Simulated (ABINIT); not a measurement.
## Geometry relaxation, with input and output: MgS (part 1 of 2)

System: MgS (Fm-3m, 2 atoms in the cell).
Method: Kohn-Sham DFT of a periodic cell, PBE, JTH PAW PBE v2.0, no spin polarisation (ABINIT 10.8.3).

The structure derives from an entry of the Crystallography Open Database.

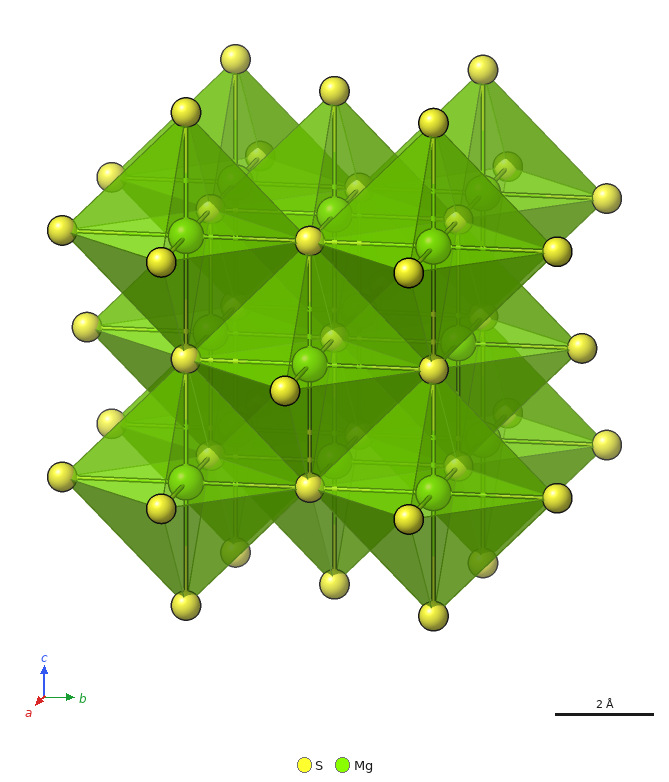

Fig. 1: The starting structure (polyhedral view of the cell 4 times as large as that of the calculation, set on its symmetry axes, seen slightly off an axis; polyhedra are completed across the faces of the cell). An atom can appear more than once, as a periodic image.

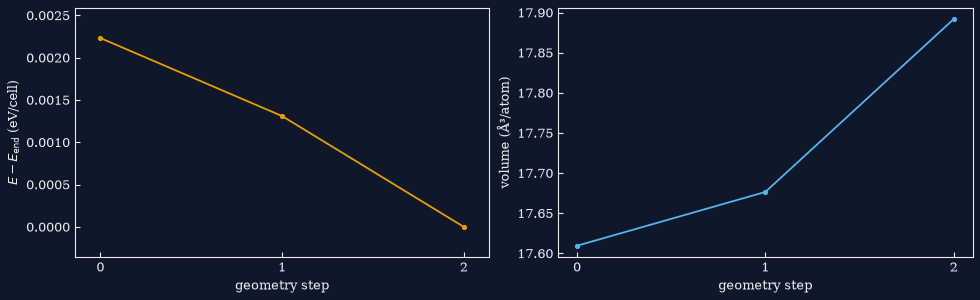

Fig. 2: Progress of the relaxation, step by step (steps are counted from 0).

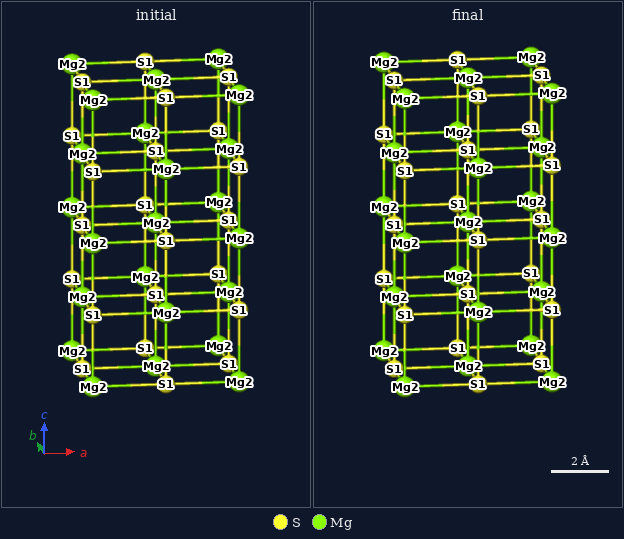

Fig. 3: Before (left) and after (right) the relaxation, at one scale (ball-and-stick view of the cell 4 times as large as that of the calculation, set on its symmetry axes, repeated 1 × 1 × 2, seen at an oblique angle). No atom moves by more than 0.005 Å relative to the cell. The drawn cell changes as follows: a = b = c 5.203 → 5.231 Å (+0.5 %); the volume changes by +1.6 %. Among the contacts that change: S1–Mg2 2.602 → 2.615 Å. The space group stays Fm-3m (No. 225). After 2 geometry steps the energy has fallen by 2.2 meV per cell of the calculation. All forces vanish by symmetry, so only the cell relaxes. (Atoms are counted from 1 in the order of the input.)

The input and output of the run follow.

## Input file
```
pp_dirpath "./"
pseudos "S.GGA_PBE-JTH.xml, Mg.GGA_PBE-JTH.xml"

acell 3.6792887145 3.6792887145 3.6792887145 Angstrom
rprim
     0.0000000000     0.7071067812     0.7071067812
     0.7071067812     0.0000000000     0.7071067812
     0.7071067812     0.7071067812     0.0000000000
ntypat 2
znucl 16 12
natom 2
typat 1 2
xcart
     2.6016500000     2.6016500000     2.6016500000
     0.0000000000     0.0000000000     0.0000000000 Angstrom
chkprim 0
chksymtnons 0
tolsym 1.0e-6

ecut 20.0
pawecutdg 40.0
pawxcdev 0

kptopt 1
ngkpt 9 9 9
nshiftk 1
shiftk 0.0 0.0 0.0

ixc 11

nband 12
occopt 3
tsmear 0.00183747

nstep 100
tolvrs 1.0e-9

iomode 3
prtwf 0
prtden 0
prteig 0
prtebands 0
enunit 1

ionmov 2
ntime 60
tolmxf 0.0001
optcell 2
dilatmx 1.08
ecutsm 0.5
```

Launched with:
```bash
abinit run.abi > log 2>&1
```

## What the program printed
```
.Version 10.8.3 of ABINIT
 Symmetries : space group Fm -3 m (#225); Bravais cF (face-center cubic)
================================================================================
 Values of the parameters that define the memory need of the present run
     intxc =       0    ionmov =       2      iscf =      17    lmnmax =       8
     lnmax =       4     mgfft =      32  mpssoang =       2    mqgrid =    3001
     natom =       2  nloc_mem =       2    nspden =       1   nspinor =       1
    nsppol =       1      nsym =      48    n1xccc =       1    ntypat =       2
    occopt =       3   xclevel =       2
       mpw =        1299          nfft =       32768          nkpt =          35
 PAW method is used; the additional fine FFT grid is defined by:
   mgfftf=        45    nfftf =     91125
================================================================================
================================================================================

--------------------------------------------------------------------------------
------------- Echo of variables that govern the present computation ------------
--------------------------------------------------------------------------------
 -outvars: echo values of preprocessed input variables --------
            acell      6.9528480085E+00  6.9528480085E+00  6.9528480085E+00 Bohr
              amu      3.20660000E+01  2.43050000E+01
          chkprim           0
      chksymtnons           0
          dilatmx      1.08000000E+00
             ecut      2.00000000E+01 Hartree
           ecutsm      5.00000000E-01 Hartree
           enunit           1
           ionmov           2
              ixc          11
         kptrlatt        9    0    0      0    9    0      0    0    9
          kptrlen      6.25756321E+01
            natom           2
            nband          12
            ngfft          32      32      32
          ngfftdg          45      45      45
             nkpt          35
            nstep         100
             nsym          48
            ntime          60
           ntypat           2
           occopt           3
          optcell           2
        pawecutdg      4.00000000E+01 Hartree
         pawxcdev           0
           prtden           0
        prtebands           0
           prteig           0
            prtwf           0
            rprim      0.0000000000E+00  7.0710678120E-01  7.0710678120E-01
                       7.0710678120E-01  0.0000000000E+00  7.0710678120E-01
                       7.0710678120E-01  7.0710678120E-01  0.0000000000E+00
          spgroup         225
           tolmxf      1.00000000E-04
           tolsym      1.00000000E-06
           tolvrs      1.00000000E-09
           tsmear      1.83747000E-03 Hartree
            typat      1  2
           useylm           1
           xangst      2.6016500000E+00  2.6016500000E+00  2.6016500000E+00
                      -1.5581302405E-11 -1.5581428773E-11 -1.5581302405E-11
            xcart      4.9164059755E+00  4.9164059755E+00  4.9164059755E+00
                      -2.9444394230E-11 -2.9444633031E-11 -2.9444394230E-11
             xred      5.0000000000E-01  5.0000000000E-01  5.0000000000E-01
                      -2.9945282365E-12 -2.9944796642E-12 -2.9945282365E-12
            znucl       16.00000   12.00000

================================================================================

 chkinp: Checking input parameters for consistency.

================================================================================
== DATASET  1 ==================================================================

--- !DatasetInfo
iteration_state: {dtset: 1, }
dimensions: {natom: 2, nkpt: 35, mband: 12, nsppol: 1, nspinor: 1, nspden: 1, mpw: 1299, }
cutoff_energies: {ecut:  20.0, pawecutdg:  40.0, }
electrons: {nelect:   1.60000000E+01, charge:   0.00000000E+00, occopt:   3.00000000E+00, tsmear:   1.83747000E-03, }
meta: {optdriver: 0, ionmov: 2, optcell: 2, iscf: 17, paral_kgb: 0, }
...

 Exchange-correlation functional for the present dataset will be:
  GGA: Perdew-Burke-Ernzerhof functional - ixc=11
  J.P.Perdew, K.Burke, M.Ernzerhof, PRL 77, 3865 (1996)

 Real(R)+Recip(G) space primitive vectors, cartesian coordinates (Bohr,Bohr^-1):
 R(1)=  0.0000000  4.9164060  4.9164060  G(1)= -0.1017003  0.1017003  0.1017003
 R(2)=  4.9164060  0.0000000  4.9164060  G(2)=  0.1017003 -0.1017003  0.1017003
 R(3)=  4.9164060  4.9164060  0.0000000  G(3)=  0.1017003  0.1017003 -0.1017003
 Unit cell volume ucvol=  2.3766937E+02 bohr^3
 Angles (23,13,12)=  6.00000000E+01  6.00000000E+01  6.00000000E+01 degrees

 Coarse grid specifications (used for wave-functions):

 getcut: wavevector=  0.0000  0.0000  0.0000  ngfft=  32  32  32
         ecut(hartree)=     23.328   => boxcut(ratio)=   2.11682

 Fine grid specifications (used for densities):

 getcut: wavevector=  0.0000  0.0000  0.0000  ngfft=  45  45  45
         ecut(hartree)=     46.656   => boxcut(ratio)=   2.05812

--- Pseudopotential description ------------------------------------------------
- pspini: atom type   1  psp file is ./S.GGA_PBE-JTH.xml
 Pseudopotential format is: paw10
 basis_size (lnmax)=  4 (lmn_size=  8), orbitals=   0   0   1   1
 Spheres core radius: rc_sph= 1.90380259
 Shapefunction is SIN type: shapef(r)=[sin(pi*r/rshp)/(pi*r/rshp)]**2
 Radius for shape functions =  1.40128485
 Compensation charge density is not taken into account in XC energy/potential

- pspini: atom type   2  psp file is ./Mg.GGA_PBE-JTH.xml
 Pseudopotential format is: paw10
 basis_size (lnmax)=  4 (lmn_size=  8), orbitals=   0   0   1   1
 Spheres core radius: rc_sph= 1.90157919
 Shapefunction is SIN type: shapef(r)=[sin(pi*r/rshp)/(pi*r/rshp)]**2
 Radius for shape functions =  1.70710089
 Compensation charge density is not taken into account in XC energy/potential

   2.37356141E+02                                ecore*ucvol(ha*bohr**3)
--------------------------------------------------------------------------------

================================================================================

=== [ionmov= 2] Broyden-Fletcher-Goldfarb-Shanno method (forces)
================================================================================

--- Iteration: ( 1/60) Internal Cycle: (1/1)
--------------------------------------------------------------------------------

---SELF-CONSISTENT-FIELD CONVERGENCE--------------------------------------------

--- !BeginCycle
iteration_state: {dtset: 1, itime: 1, icycle: 1, }
solver: {iscf: 17, nstep: 100, nline: 4, wfoptalg: 10, }
tolerances: {tolvrs: 1.00E-09, }
...

     iter   Etot(hartree)      deltaE(h)  residm     nres2
 ETOT  1  -72.360322876332    -7.236E+01 7.999E+00 2.839E+00
 ETOT  2  -74.016620816999    -1.656E+00 4.071E-02 2.516E+00
 ETOT  3  -74.005943489353     1.068E-02 1.049E-02 5.708E-01
 ETOT  4  -74.004076152960     1.867E-03 1.614E-03 3.207E-02
 ETOT  5  -74.004232375066    -1.562E-04 4.194E-04 9.216E-04
 ETOT  6  -74.004234956486    -2.581E-06 3.859E-04 4.015E-04
 ETOT  7  -74.004233581494     1.375E-06 5.054E-05 4.352E-06
 ETOT  8  -74.004233638686    -5.719E-08 6.082E-05 1.139E-06
 ETOT  9  -74.004233638530     1.555E-10 7.470E-06 1.129E-07
 ETOT 10  -74.004233638313     2.165E-10 9.770E-06 6.314E-09
 ETOT 11  -74.004233638311     2.586E-12 1.146E-06 7.081E-10

 At SCF step   11       nres2   =  7.08E-10 < tolvrs=  1.00E-09 =>converged.

 Cartesian components of stress tensor (hartree/bohr^3)
  sigma(1 1)= -4.22393875E-05  sigma(3 2)=  0.00000000E+00
  sigma(2 2)= -4.22393875E-05  sigma(3 1)=  0.00000000E+00
  sigma(3 3)= -4.22393875E-05  sigma(2 1)=  0.00000000E+00

--- !ResultsGS
iteration_state: {dtset: 1, itime: 1, icycle: 1, }
comment   : Summary of ground state results
lattice_vectors:
- [  0.0000000,   4.9164060,   4.9164060, ]
- [  4.9164060,   0.0000000,   4.9164060, ]
- [  4.9164060,   4.9164060,   0.0000000, ]
lattice_lengths: [   6.95285,    6.95285,    6.95285, ]
lattice_angles: [ 60.000,  60.000,  60.000, ] # degrees, (23, 13, 12)
lattice_volume:   2.3766937E+02
convergence: {deltae:  2.586E-12, res2:  7.081E-10, residm:  1.146E-06, diffor: null, }
etotal    :  -7.40042336E+01
entropy   :   0.00000000E+00
fermie    :   2.42038415E-01
cartesian_stress_tensor: # hartree/bohr^3
- [ -4.22393875E-05,   0.00000000E+00,   0.00000000E+00, ]
- [  0.00000000E+00,  -4.22393875E-05,   0.00000000E+00, ]
- [  0.00000000E+00,   0.00000000E+00,  -4.22393875E-05, ]
pressure_GPa:   1.2427E+00
xred      :
- [  5.0000E-01,   5.0000E-01,   5.0000E-01,  S]
- [ -2.9945E-12,  -2.9945E-12,  -2.9945E-12, Mg]
cartesian_forces: # hartree/bohr
- [ -0.00000000E+00,  -0.00000000E+00,  -0.00000000E+00, ]
- [ -0.00000000E+00,  -0.00000000E+00,  -0.00000000E+00, ]
force_length_stats: {min:   0.00000000E+00, max:   0.00000000E+00, mean:   0.00000000E+00, }
...

 Integrated electronic density in atomic spheres:
 ------------------------------------------------
 Atom  Sphere_radius  Integrated_density
    1        1.90380          3.64092298
    2        1.90158          8.18960103

---OUTPUT-----------------------------------------------------------------------
```

The PBE cell relaxation behind this (2 atoms in its input) took 43 s on one thread of Arm Neoverse V1. The host was shared with other jobs.
